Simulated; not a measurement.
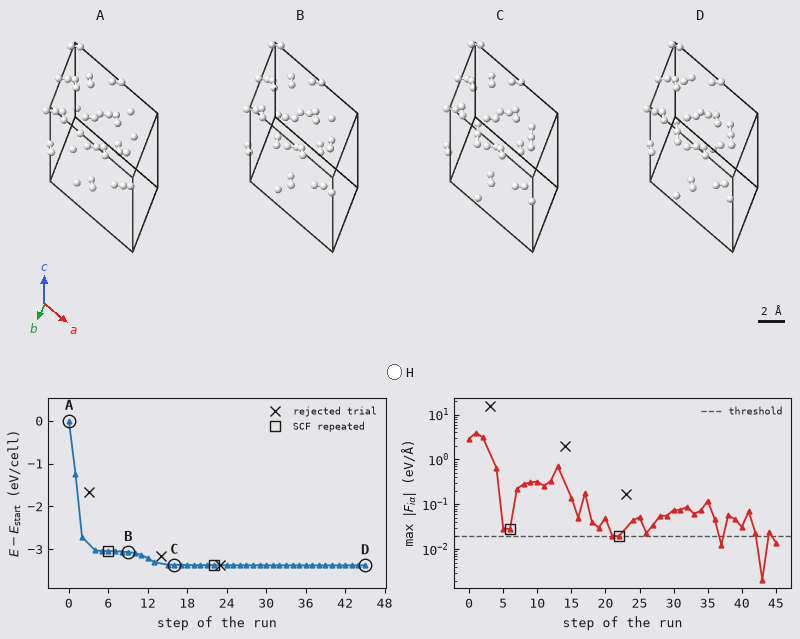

Frames of a relaxation of a defect cell of composition H (started half-way along a vacancy jump, in the symmetry of that start), marked on the history of the run. A ball-and-stick model of the conventional cell (2 times the calculation's cell) (origin shifted), seen from a free direction. Lengths and directions refer to the drawn axes.

These are results of an electronic-structure code, DFT PBE, scalar-relativistic, plane waves, PAW, not measurements. Settings: plane-wave cutoff 420 eV; k-point mesh 4 × 4 × 4; occupations gaussian; smearing width 0.05 eV; no spin polarisation; atoms relaxed in a fixed cell; force threshold 0.02 eV/Å; at most 60 steps.

Question: What happens along the run?

Answer: The largest move is that of an H atom, 1.17 Å along −c. The lattice vectors keep their values. Near-neighbour distances that change, for instance: H–H 2.264 → 0.934 Å, H–H 1.616 → 0.933 Å. After 40 accepted moves (45 points after the start) the energy has fallen by 3.375 eV per cell of the calculation. The largest force component goes from 2.9 to 0.014 eV/Å. The line search rejected the trial steps at points 3, 14, 23 of the run, counted from 0. 2 steps only repeated the SCF at the same geometry. The forces were under the threshold at step 21 (counted from 0), but the run went on from there. Cost: 77 s on 4 threads of AMD EPYC 9R45 96-Core Processor (Zen 5), on a shared host, peak memory 0.57 GiB. From step 0 to 9: an H atom moves most (0.60 Å), energy −3.064 eV per cell of the calculation. From step 9 to 16: an H atom moves most (0.78 Å), energy −0.299 eV per cell of the calculation. From step 16 to 45: an H atom moves most (0.67 Å), energy −12.0 meV per cell of the calculation.

| step | E − E(0), meV/atom | largest force component, eV/Å | note |
| --- | --- | --- | --- |
| 0 | 0.00 | 2.8974 |  |
| 1 | -82.01 | 3.9396 |  |
| 2 | -180.96 | 3.1007 |  |
| 3 | -111.06 | 15.2009 | rejected |
| 4 | -201.78 | 0.6573 |  |
| 5 | -202.59 | 0.0290 |  |
| 6 | -202.59 | 0.0285 | same geometry, SCF repeated |
| 7 | -202.90 | 0.2197 |  |
| 8 | -203.50 | 0.2845 |  |
| 9 | -204.29 | 0.3085 |  |
| 10 | -205.73 | 0.3230 |  |
| 12 | -213.80 | 0.3390 |  |
| 14 | -211.01 | 2.0017 | rejected |
| 16 | -224.22 | 0.0506 |  |
| 17 | -224.34 | 0.1785 |  |
| 19 | -224.63 | 0.0305 |  |
| 21 | -224.78 | 0.0197 |  |
| 23 | -224.74 | 0.1701 | rejected |
| 25 | -224.84 | 0.0519 |  |
| 27 | -224.87 | 0.0350 |  |
| 28 | -224.87 | 0.0558 |  |
| 30 | -224.89 | 0.0755 |  |
| 32 | -224.92 | 0.0885 |  |
| 34 | -224.94 | 0.0736 |  |
| 36 | -224.97 | 0.0482 |  |
| 38 | -224.99 | 0.0577 |  |
| 39 | -225.00 | 0.0464 |  |
| 41 | -225.01 | 0.0695 |  |
| 43 | -225.02 | 0.0021 |  |
| 45 | -225.02 | 0.0141 |  |

Limits of the set-up: the periodic images lie only 6.8 Å apart, so the values are limited by the cell's size.
